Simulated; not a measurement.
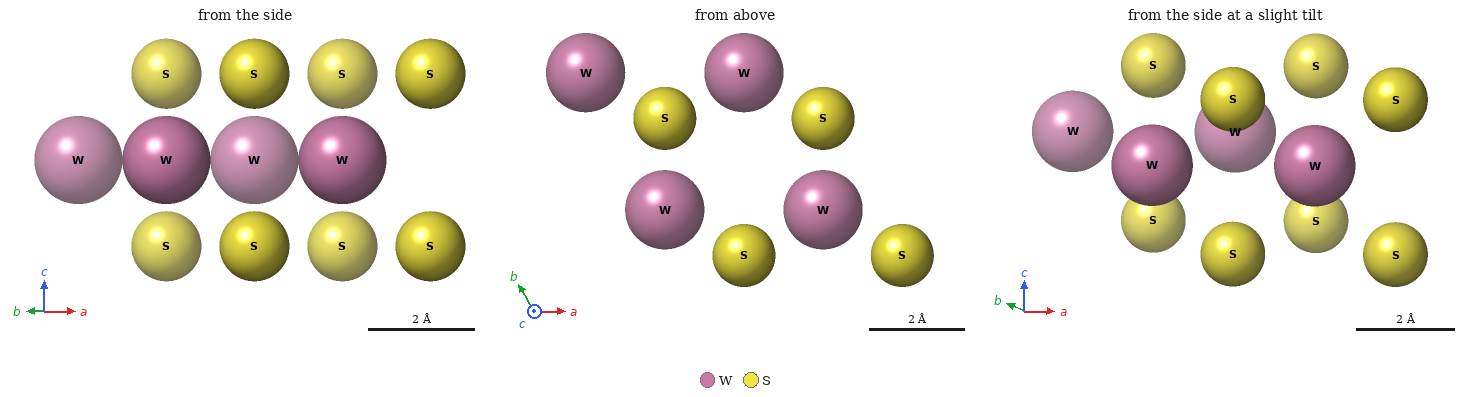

A spheres-only picture of a periodic sheet, seen from the side, from above and from the side at a slight tilt. The surface normal points up in side views; the vacuum is left out. 2×2 cells are drawn in the plane, with atoms at the edges repeated.

The cell holds 1 W, 2 S.

> Which elements lie outermost on each side?

The top face ends in S, the bottom face in S. The two faces are alike.

> Give the thickness from the bottom atom to the top atom.

About 3.3 Å from the lowest to the highest atom.

> Write the layer sequence, upper face first.

Three planes: S / W / S.

The model was built from a structure listed in the Materials Project. The cell was then strained or its atoms displaced on purpose. It went into a calculation with the program.

At this level of theory the run's own cell isn't at rest (stretched, at -6 GPa and force components up to 2.2 eV/Å), so its distances can differ from those at equilibrium, the more so the softer the solid.

The r2SCAN single point behind this (3 atoms in its input) took 9.3 s of wall time on 2 threads of Intel Xeon 6975P-C (Granite Rapids), with a peak memory of 0.77 GiB. The host was shared, so the time is rough. The program was a development build.
